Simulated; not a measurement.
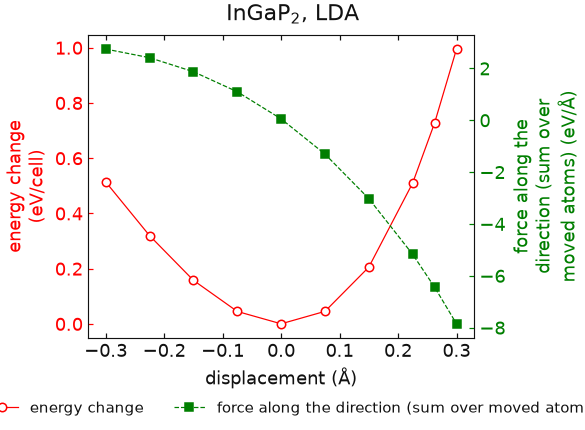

Plotted: energy change and force along the direction (sum over moved atoms) against displacement for InGaP₂, space group R3m (No. 160).

The given structure:
```
CELL_PARAMETERS angstrom
2.02737 1.17050 6.63434
-2.02737 1.17050 6.63434
0.00000 -2.34101 6.63434
ATOMIC_POSITIONS crystal
In 0.50025 0.50025 0.50025
Ga 0.00022 0.00022 0.00022
P 0.11958 0.11958 0.11958
P 0.62996 0.62996 0.62996
```

Calculation: all atoms of one element of a crystal moved along a line, all else fixed, by plane-wave density functional theory with PAW datasets, free energies less that of the undisturbed cell; scalar-relativistic. Level: LDA, no spin polarisation.

- wave cutoff: 300 eV
- k mesh: 6×6×6
- occupations: Gaussian
- smearing width: 0.03 eV
- k shift: (0, 0, 0) (mesh steps)
- start: as given
- moved element: P
- direction: (0, 0, −1) (Cartesian unit vector)

Does the undistorted structure sit at the bottom of the curve?

Answer. Yes: the energy rises on both sides of the starting structure, which is therefore a minimum along this path.

How does the force along the direction (sum over moved atoms) vary with displacement?

Answer. It falls from 2.7 eV/Å at displacement −0.3000 Å to −7.9 eV/Å at 0.3000 Å, and changes sign near 0.003 Å.

Note: coarse k mesh; cutoff under the advised one; reference crystal is not relaxed.

The computed values:

```json
{"displacement (Å)": "-0.3000", "energy change (eV/cell)": "0.5137", "force along the direction (sum over moved atoms) (eV/Å)": "2.7"}
{"displacement (Å)": "-0.2250", "energy change (eV/cell)": "0.3193", "force along the direction (sum over moved atoms) (eV/Å)": "2.4"}
{"displacement (Å)": "-0.1500", "energy change (eV/cell)": "0.1575", "force along the direction (sum over moved atoms) (eV/Å)": "1.9"}
{"displacement (Å)": "-0.0750", "energy change (eV/cell)": "0.0448", "force along the direction (sum over moved atoms) (eV/Å)": "1.1"}
{"displacement (Å)": "0.0000", "energy change (eV/cell)": "0.0000", "force along the direction (sum over moved atoms) (eV/Å)": "0.0"}
{"displacement (Å)": "0.0750", "energy change (eV/cell)": "0.0451", "force along the direction (sum over moved atoms) (eV/Å)": "-1.3"}
{"displacement (Å)": "0.1500", "energy change (eV/cell)": "0.2053", "force along the direction (sum over moved atoms) (eV/Å)": "-3.0"}
{"displacement (Å)": "0.2250", "energy change (eV/cell)": "0.5099", "force along the direction (sum over moved atoms) (eV/Å)": "-5.2"}
{"displacement (Å)": "0.2625", "energy change (eV/cell)": "0.7273", "force along the direction (sum over moved atoms) (eV/Å)": "-6.4"}
{"displacement (Å)": "0.3000", "energy change (eV/cell)": "0.9949", "force along the direction (sum over moved atoms) (eV/Å)": "-7.9"}
```

Run times: 10 of the runs behind this (LDA single point; inputs of 4 atoms) needed 7.8 to 8.3 s of wall time each (median 8.2 s), on one thread of Arm Neoverse N1. Launch command: `dft run input.yaml --threads 1 --pin off --max-ram 1536MiB --backend cpu --events-out ev --progress --plain --runs-dir out`. The hosts were shared, so the times are rough. The program was a development build.
